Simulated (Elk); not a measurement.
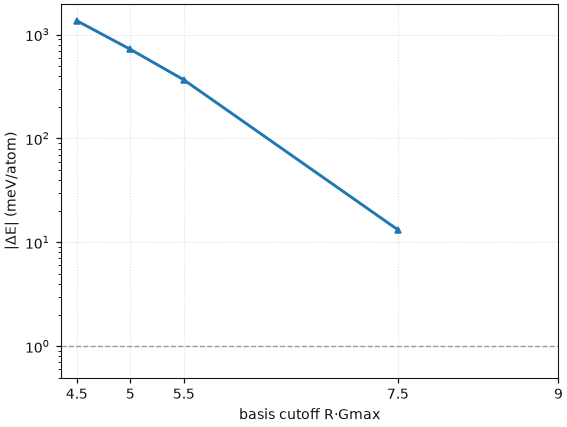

Scan of the basis cutoff R·Gmax.
ZrC (Fm-3m, 2 atoms in the cell); DFT, PBE, all-electron APW+lo, Dirac cores, scalar-relativistic bands (Elk); smearing of 0.027 eV, 11×11×11 k-mesh.
ΔE is the total energy less its value at the largest setting, 9.
Dashed lines or grey bands mark the tolerance: 1 meV/atom.

What is enough for the total energy to 1 meV/atom?

Answer. The total energy at the last setting but one, 7.5, is still more than 1 meV/atom from the largest setting's value, so the scan doesn't show it converged. It is off by 1400 meV/atom at 4.5, 370 meV/atom at 5.5 and 13 meV/atom at 7.5 (always above it). The smaller bases give higher energies, which fall towards the limit as the basis grows.

Timing: 5 timed runs behind this (inputs of 2 atoms) needed 46 to 71 s of wall time each (median 47 s), on one thread (processor not recorded).
